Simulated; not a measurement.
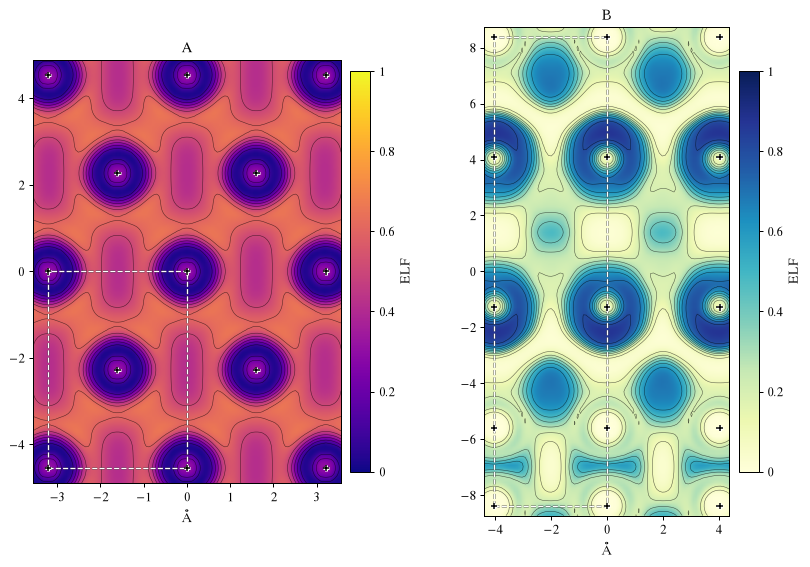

The electron localisation function of 2 systems, each on a plane through atoms (crosses mark nuclei in the plane).

These are results of an electronic-structure code, DFT PBEsol, scalar-relativistic, plane waves, PAW, not measurements.

System 1: Al, the (011) plane of the conventional cell. Space group Im-3m; a cell that goes back to a database of computed crystals (as listed there, or changed since), not necessarily the ambient phase; computed without spin polarisation.

```
Al
1.0
     3.21288    0.00000    0.00000
     0.00000    3.21288    0.00000
     0.00000    0.00000    3.21288
Al
2
Cartesian
  0.0000 0.0000 0.0000
  1.6064 1.6064 1.6064
```

System 2: InSe, the (010) plane of the conventional cell. Space group P6₃/mmc.

### Which map belongs to which system?

Panel A is system 1, Al: the plane holds Al. Al–Al (2.78 Å): the ELF peaks at about 0.65 between the atoms. Panel B is system 2, InSe: the plane holds In and Se. In–In (2.79 Å): the ELF reaches about 0.55 near the midpoint.

Cost: of two timed runs behind this (PBEsol single point), the shorter took 1.9 s of wall time and the longer 1.7 min, on 2 threads of Arm Neoverse V2. The hosts were shared with other jobs. The program was a development build.
